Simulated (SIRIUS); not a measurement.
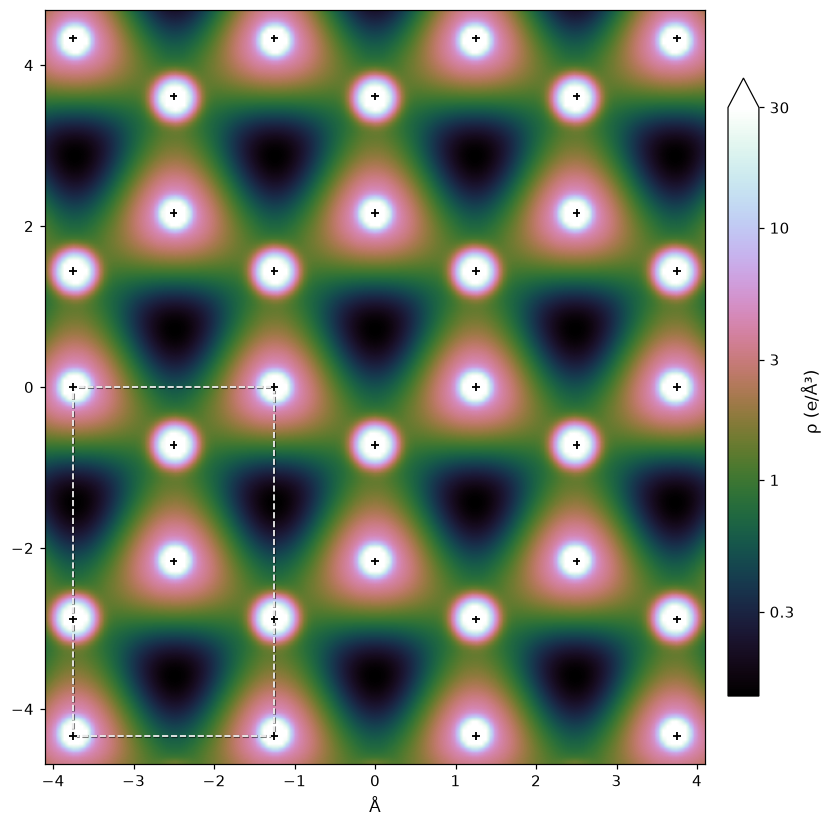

The total electron density on a plane through atoms (crosses mark nuclei in the plane).

Theory: Kohn-Sham DFT of a periodic cell, PBE, all-electron FP-LAPW in SIRIUS.

Candidates:
A. Cu3Pd, a = 3.69 Å, b = 3.69 Å, c = 3.69 Å, α = 90.00°, β = 90.00°, γ = 90.00°. Space group Pm-3m.
B. BN, a = 2.50 Å, b = 6.99 Å, c = 4.33 Å, α = 90.00°, β = 90.00°, γ = 90.00°. Space group Fmm2; a structure from a database of computed crystals, not necessarily the ambient phase.
C. NbAs, a = 3.45 Å, b = 3.45 Å, c = 11.68 Å, α = 90.00°, β = 90.00°, γ = 90.00°. Space group I4₁md.

Q: Which system is this?

A: Candidate B: BN on the (010) plane of the conventional cell, which holds N and B. B–N (1.44 Å): the density is about 1.8 e/Å³ at the midpoint.

Cost: 3 timed runs behind this (inputs of 2 to 4 atoms) took 4.3 to 5.5 min of wall time each, on 1 to 2 threads of various AMD EPYC, Arm Neoverse and Intel Xeon processors. The hosts were shared with other jobs.
